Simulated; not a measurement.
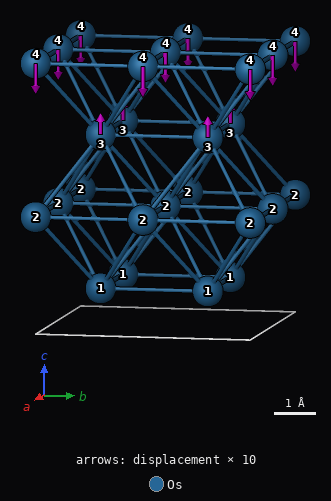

This is a constrained relaxation of a slab of composition Os (cut from the Fm-3m phase). The starting structure is drawn; purple arrows show the displacements, magnified 10 times.

A ball-and-stick model of the 2 × 2 repeat of the cell, outlined in the plane, without the vacuum, seen slightly off an axis.

Case: clean slab, lower half held. The slab is the (1 0 0) face of Os. 2 atoms are held fixed.

These are results of DFT PBEsol, scalar-relativistic, plane waves, PAW, not measurements.

The input:
```yaml
crystal:
  lattice:
    - [2.7013757168, 0.0, 0.0]
    - [0.0, 2.7013757168, 0.0]
    - [0.0, 0.0, 22.7304832636]
  atoms:
    - { symbol: Os, position: [0.5, 0.5, 0.3739471749] }
    - { symbol: Os, position: [0.0, 0.0, 0.4579823916] }
    - { symbol: Os, position: [0.5, 0.5, 0.5420176084] }
    - { symbol: Os, position: [0.0, 0.0, 0.6260528251] }
basis:
  ecutwfc: 420
kpoints:
  mp_grid: { grid: [11, 11, 1] }
hamiltonian:
  xc: pbesol
scf:
  occupations: { method: gaussian, width: 0.1 }
output:
  forces: true
  eigenvalues: true
relax:
  adjacent_minimum: "off"
  f_tol: 0.03
  max_steps: 70
  constraints: [{ sites: [0, 1] }]
efield:
  axis: 3
  dipole_correction: true
```

Question: What did the optimiser do to the structure, and how much energy did it gain?

Answer: The largest move is that of Os4, 0.080 Å along the normal (−c). The lattice vectors keep their values. Near-neighbour distances that change, for instance: Os3–Os4 2.701 → 2.606 Å, Os2–Os3 2.701 → 2.742 Å. After 4 accepted moves (5 points after the start) the energy has fallen by 89.1 meV per cell of the calculation. Largest force component left free by the constraints: 1.4 eV/Å at the start, 0.0022 eV/Å at the end. 1 step only repeated the SCF at the same geometry.

Cost: a run of the PBEsol relaxation behind this (4 atoms in its input) took 74 s on one thread (processor not recorded). The program was a development build.
